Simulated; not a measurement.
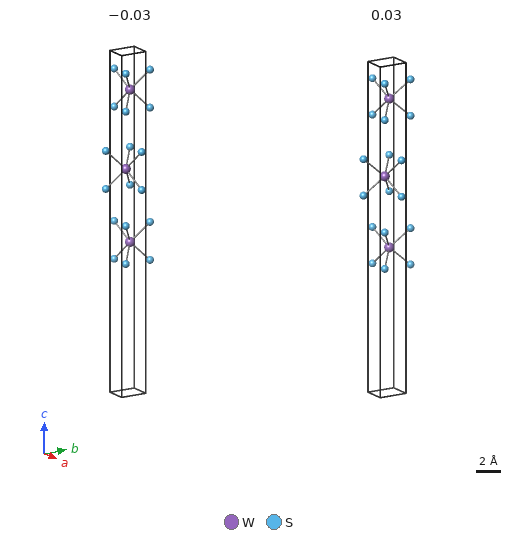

Crystalline WS$_{2}$ (set up in P3m1), under biaxial strain in the a–b plane (c and atoms relaxed), with energies (extrapolated to zero smearing) counted from the relaxed crystal, which is the row at zero. The picture shows the first and the last member. The picture is a ball-and-stick view of the cell of the calculation, seen slightly off an axis.

Computed with an electronic-structure code: DFT PBEsol, scalar-relativistic, plane waves, PAW. (plane-wave cutoff 420 eV; k-point mesh 12 × 12 × 1; occupations gaussian; smearing width 0.02 eV; no spin polarisation; force threshold 0.008 eV/Å)

```csv
strain,energy (meV/atom),a (Å),c (Å),band gap (eV)
−0.03,31.77,3.052,28.821,1.46
−0.015,7.70,3.099,28.574,1.40
0.0,0.00,3.146,28.351,1.32
0.015,?,?,?,?
0.03,28.08,3.240,27.887,0.82
```

Estimate the missing row from the others, and compare with the calculation.

Answer. A parabola through three neighbouring rows (−0.015, 0.0, 0.03) gives, with Lagrange weights, (−0.3333)(7.70) + (1.0000)(0.00) + (0.3333)(28.08) = 6.79 meV/atom. The calculation gives 7.22 meV/atom (a = 3.193 Å, c = 28.123 Å). The estimate is 0.43 meV/atom too low. For the gap a parabola through the rows −0.015, 0.0, 0.03 gives 1.13 eV, and the calculation 1.15 eV (semilocal gaps, lower than measured ones as a rule). From the first member to the last: W–W 3.052 → 3.240 Å, S–W 2.382 → 2.419 Å.

The whole series:

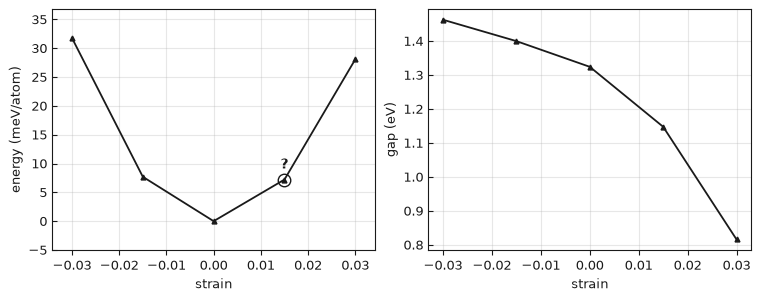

Whether another phase lies lower wasn't checked.

Limits of the set-up: without a dispersion correction the spacing of layers or molecules that only dispersion holds together is unreliable.

Wall times with 9 atoms in the input, where recorded: PBEsol single point, 9.2 s; PBEsol cell relaxation (4 runs), 41 to 49 s each. They ran on 2 threads of Arm Neoverse V2. Launch command: `dft run input.yaml --threads 2 --pin off --max-ram 5120MiB --backend cpu --events-out ev --progress --plain --runs-dir out`. The times give a sense of scale, and aren't a controlled comparison. The hosts were shared, so the times are rough. The program was a development build.
